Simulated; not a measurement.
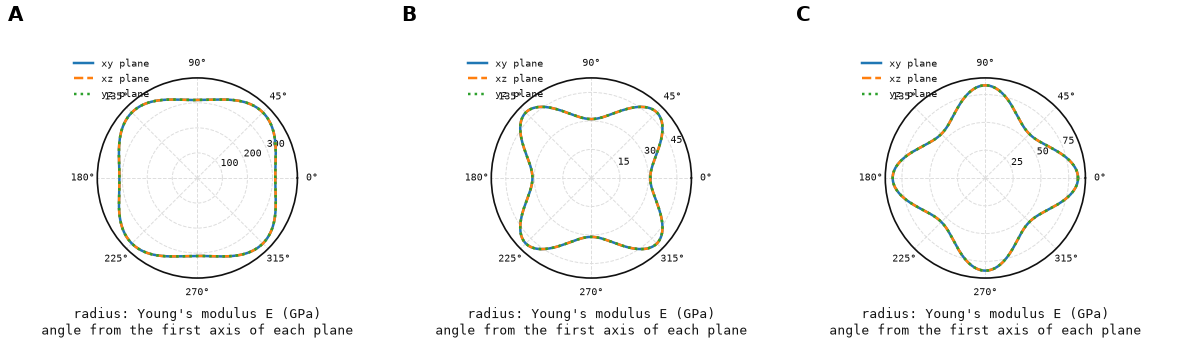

Each panel shows the Young's modulus as a function of direction in the xy, xz and yz planes for one of these solids: BP, F-43m (No. 216), 11.7 Å³/atom; BaS, Fm-3m (No. 225), 32.6 Å³/atom; CuI, F-43m (No. 216), 27.9 Å³/atom.

Method: all-electron LAPW DFT, no spin polarisation; elastic constants in Voigt order on the axes of the given cell. Level: LDA.

Match the panels to the solids.

Answer. A is BP (E along x, y, z: 311, 311, 311 GPa); B is CuI (E along x, y, z: 31, 31, 31 GPa); C is BaS (E along x, y, z: 83.3, 83.3, 83.3 GPa).

For BP, limits of the calculation: cell stressed by over 3 GPa.

For CuI, limits of the calculation: cell stressed by over 3 GPa.

Run times: 3 timed runs behind this (LDA elastic-constant; inputs of 2 atoms) took 19 s to 3.3 min of wall time each, on one thread of Arm Neoverse V1 or Arm Neoverse V2. The hosts were shared with other jobs. The program was a development build.
